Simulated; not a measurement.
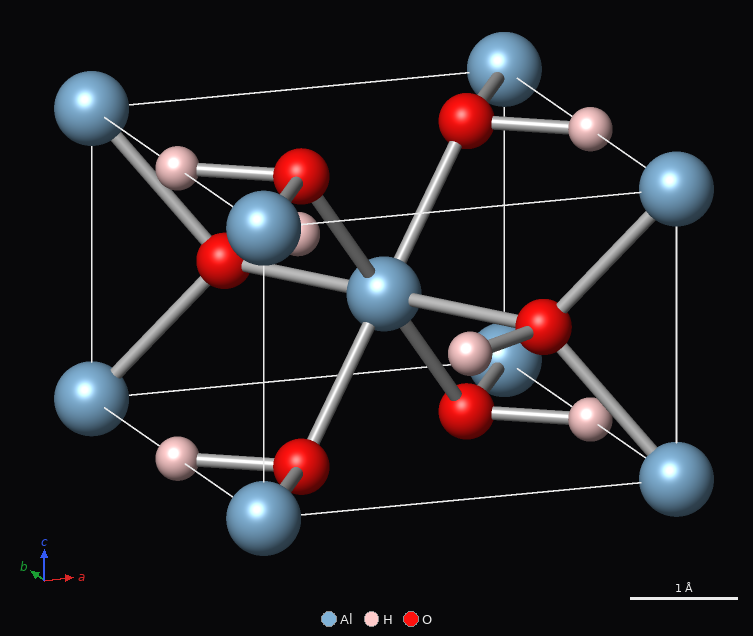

The figure gives a ball-and-stick picture of the atoms, viewed slightly off an axis. Atoms at the boundary of the conventional unit cell (the box) are drawn once for each face, edge or corner they touch.

Pairs joined by sticks: Al–O up to 2.41 Å, H–O up to 1.27 Å (cut-off distances).

### Formula?

AlHO₂. The cell holds 2 Al, 2 H, 4 O, counting shared atoms by their share.

### What lattice type does the structure have?

Primitive orthorhombic.

### State the space group and its number.

Pnnm (No. 58), with Al on 2a, H on 2c and O on 4g.

### What extended units do the bonds make?

The bonds build a three-dimensional framework.

Source of the structure: a structure listed in the Materials Project. Earlier steps of the study, as a rule a relaxation of our own, may have changed the cell and positions, so they can lie some per cent off the listed ones. It went into a calculation with the program.

At this level of theory the run's own cell isn't at rest (compressed, at 7 GPa), so its distances can differ from those at equilibrium, the more so the softer the solid.

Cost: the PBE band structure behind this (8 atoms in its input) took 5.9 s (wall time) on 4 threads of AMD EPYC (Zen 3), with a peak memory of 0.42 GiB. Command: `dft run input.yaml --threads 4 --pin off --max-ram 5529MiB --backend cpu --events-out ev --progress --plain --runs-dir out`. The host was shared, and the program was a development build.
